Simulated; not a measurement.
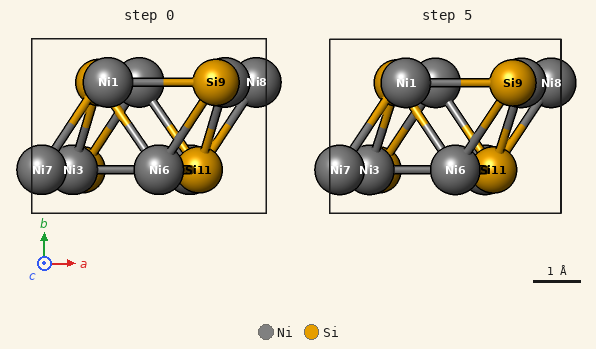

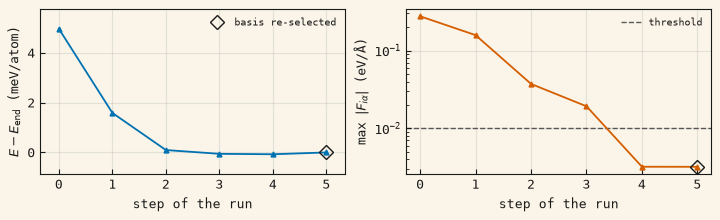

First and last geometry of a relaxation of crystalline SiNi₂ (set up in Pnma), with the history of the run. A ball-and-stick model of the cell of the calculation, seen along the c axis.

The run lets cell and atoms move.

Theory: Kohn-Sham DFT of a periodic cell, PBE with D4, built-in PAW.

The input:
```yaml
crystal:
  lattice:
    - [4.99, 0.0, 0.0]
    - [0.0, 3.72, 0.0]
    - [0.0, 0.0, 7.03]
  atoms:
    - { symbol: Ni, position: [0.325, 0.75, 0.937], spin: 1.0 }
    - { symbol: Ni, position: [0.675, 0.25, 0.063], spin: 1.0 }
    - { symbol: Ni, position: [0.175, 0.25, 0.437], spin: 1.0 }
    - { symbol: Ni, position: [0.825, 0.75, 0.563], spin: 1.0 }
    - { symbol: Ni, position: [0.458, 0.75, 0.297], spin: 1.0 }
    - { symbol: Ni, position: [0.542, 0.25, 0.703], spin: 1.0 }
    - { symbol: Ni, position: [0.042, 0.25, 0.797], spin: 1.0 }
    - { symbol: Ni, position: [0.958, 0.75, 0.203], spin: 1.0 }
    - { symbol: Si, position: [0.786, 0.75, 0.886] }
    - { symbol: Si, position: [0.214, 0.25, 0.114] }
    - { symbol: Si, position: [0.714, 0.25, 0.386] }
    - { symbol: Si, position: [0.286, 0.75, 0.614] }
hamiltonian:
  xc: pbe
  pseudopotentials: { kind: paw }
  dispersion: d4
magnetization:
  spin_polarized: true
kpoints:
  mp_grid: { grid: [6, 7, 4] }
scf:
  occupations: { method: fermi_dirac, width: 0.05 }
output:
  forces: true
  stress: true
  eigenvalues: true
  write_density: true
  write_potential: true
  elf: true
  volumetric_format: npy
relax:
  f_tol: 0.01
  max_steps: 40
  cell: { stress_tol: 0.05 }
```

Launched with:
```bash
dft run input.yaml --threads 4 --pin off --max-ram 11264MiB --backend cpu --events-out ev --progress --plain --runs-dir out
```

> Read the history and describe the run.

It converged. The largest moves relative to the cell, 0.030 Å, are those of Ni and Si atoms. By element the largest moves are Ni 0.030 Å, Si 0.029 Å. The drawn cell changes as follows: a 4.990 → 4.923 Å (−1.3 %), b 3.720 → 3.707 Å (−0.3 %), c 7.030 → 7.014 Å (−0.2 %); the volume changes by −1.9 %. Some distances before and after: Ni–Si 2.713 → 2.669 Å, Ni–Si 2.342 → 2.322 Å, Ni–Si 2.328 → 2.310 Å, Ni–Si 2.279 → 2.296 Å. The space group stays Pnma (No. 62). The energy falls by 5.0 meV per atom in 4 accepted moves (5 points after the start). The largest force component goes from 0.28 to 0.0032 eV/Å. Pressure: −3.39 GPa at the start and 0.02 GPa at the end. The SCF was repeated once at an unchanged geometry on a basis and grid sized afresh for the cell, which shifted the energy by 0.1 meV per atom at most. The program noted that the starting moments weren't kept.

Limits of the set-up: only the magnetic order of this start and cell was tried (total moment 0.0 μB per cell).

Run time: the PBE+D4 cell relaxation behind this (12 atoms in its input) took 3.2 min of wall time on 4 threads of Arm Neoverse V2, with a peak memory of 1.2 GiB. The host was shared with other jobs. The program was a development build.
